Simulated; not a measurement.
System: Ni on a slab of content Sn.

The given structure:
```yaml
crystal:
  lattice:
    - [4.62560, 0.00000, 0.00000]
    - [-2.31280, 4.00590, 0.00000]
    - [0.00000, 0.00000, 25.49770]
  atoms:
    - { symbol: Sn, position: [0.33333, 0.66667, 0.33333] }
    - { symbol: Sn, position: [0.00000, 0.00000, 0.37039] }
    - { symbol: Sn, position: [0.00000, 0.00000, 0.48148] }
    - { symbol: Sn, position: [0.66667, 0.33333, 0.51876] }
    - { symbol: Sn, position: [0.66667, 0.33333, 0.63201] }
    - { symbol: Sn, position: [0.33333, 0.66667, 0.66843] }
```

Computed with an electronic-structure code: adsorption at several starting sites on a slab cut from the named crystal, one adsorbate a surface cell, the lower planes held, the adsorption energy counts from the clean slab and the free, spin-polarised adsorbate, negative where bound, plane waves with PAW datasets, Γ-centred k mesh. Level: PBEsol, collinear spin.

- crystal formula: Sn
- crystal space group number: 227
- Miller index h: 1
- Miller index k: 1
- Miller index l: 1
- top plane: Sn
- bottom plane: Sn
- planes: 6
- surface cell: (1, 1)
- slab thickness as cut: 8.5 Å
- vacuum: 17 Å
- surface area: 18.53 Å²
- wave cutoff: 420 eV
- k mesh: 9×9×1
- occupations: Gaussian
- smearing width: 0.1 eV
- boundary: dipole corrected
- adsorbate: Ni

Sites are named by a rule of distances and placed in fractions of the cell vectors a and b; the slab's top layers relax too; key: 1 = top site at (0.33, 0.67); 2 = hollow site at (0.00, 0.00).

Describe the result: the adsorption energy of each starting site.

Among these starts the lowest is no. 2, at −5.241 eV; no. 1 is 2.765 eV higher.

| starting site | adsorption energy (eV) | height over highest slab atom (Å) | dipole change (e Å) |
| --- | --- | --- | --- |
| no. 1 | −2.476 | 2.377 | 0.063 |
| no. 2 | −5.241 | −0.797 | −0.026 |

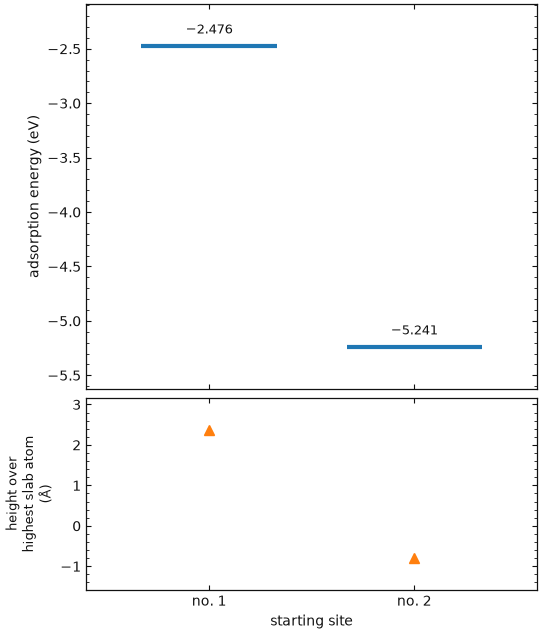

Limits of the calculation: xc potential rough in thin density.

Time and hardware: 3 timed runs behind this (PBEsol relaxation; inputs of 6 to 7 atoms) needed 2.2 to 8 min of wall time each, on one thread of Arm Neoverse V1 or Intel Xeon 6975P-C (Granite Rapids). Launch command: `dft run input.yaml --threads 1 --pin off --max-ram 2560MiB --backend cpu --events-out ev --progress --plain --runs-dir out`. The hosts were shared with other jobs. The program was a development build.
